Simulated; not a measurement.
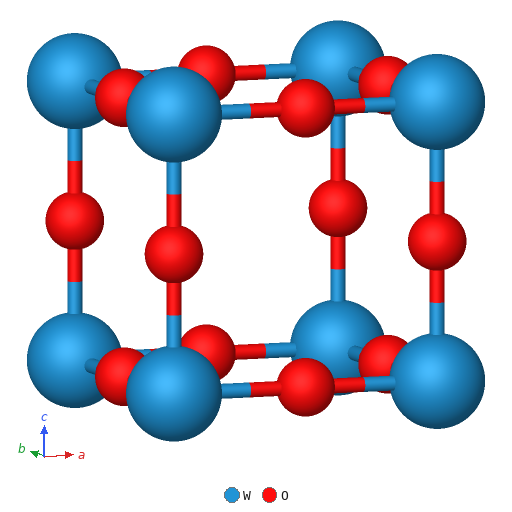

System: WO₃, space group Pm-3m (No. 221). The picture shows the conventional cell.

Input file:
```
crystal:
  lattice:
    - [3.7612626662, 0.0, 0.0]
    - [0.0, 3.7612626662, 0.0]
    - [0.0, 0.0, 3.7612626662]
  atoms:
    - { symbol: W, position: [0.0, 0.0, 0.0] }
    - { symbol: O, position: [0.0, 0.0, 0.5] }
    - { symbol: O, position: [0.0, 0.5, 0.0] }
    - { symbol: O, position: [0.5, 0.0, 0.0] }
basis:
  ecutwfc: 420
kpoints:
  mp_grid: { grid: [10, 10, 10] }
hamiltonian:
  xc: pbesol
scf:
  occupations: { method: fixed }
output:
  eigenvalues: true
phonons:
  method: dfpt
  dielectric: true
  rigid_motions: translations
  eigenvectors: true
```

Command:
```bash
dft run input.yaml --threads 1 --pin off --max-ram 3072MiB --backend cpu --events-out ev --progress --plain --runs-dir out
```

Calculation: harmonic phonon frequencies at the zone centre with atoms at rest in the given cell, without the long-range term of polar modes, the three translations left out, imaginary frequencies are negative; plane waves with PAW datasets, Γ-centred k mesh. Level: PBEsol, no spin polarisation.

- wave cutoff: 420 eV
- k mesh: 10×10×10
- occupations: fixed
- pressure: 8 GPa
- phonon method: linear response

What does the calculation give for the zone-centre optical phonon frequencies (the three acoustic modes are left out)?

Three modes are imaginary, the softest at 248.7i cm⁻¹, so the structure is dynamically unstable. The highest mode lies at 620.7 cm⁻¹ (without the field of polar modes). The optical modes lie at 248.7i (×3), 198.6 (×3), 620.7 (×3) cm⁻¹.

```csv
frequency (cm⁻¹)
-248.7
-248.7
-248.7
198.6
198.6
198.6
620.7
620.7
620.7
```

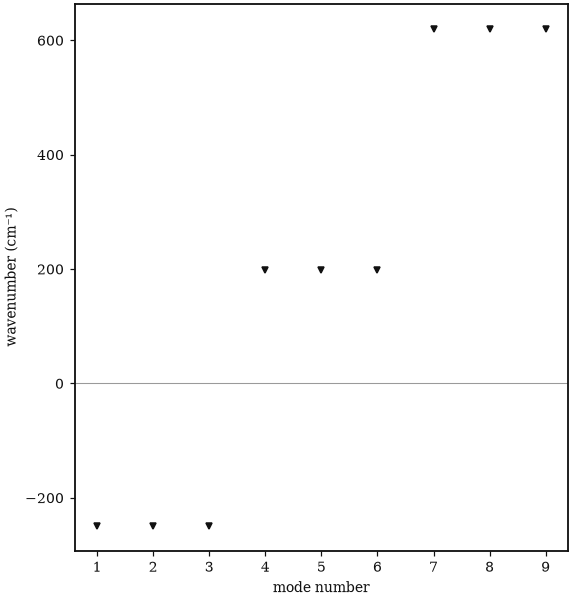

Imaginary frequencies are drawn as negative.

Limits of the calculation: a crossing between the sampled k points may be missed; response not fully shown to be converged on the k mesh; gap may have closed between mesh points.

Run time: the PBEsol phonon run behind this took 2.9 min of wall time on one thread of AMD EPYC 7R43 (Zen 3), with a peak memory of 1.4 GiB. The host was shared with other jobs. The program was a development build.
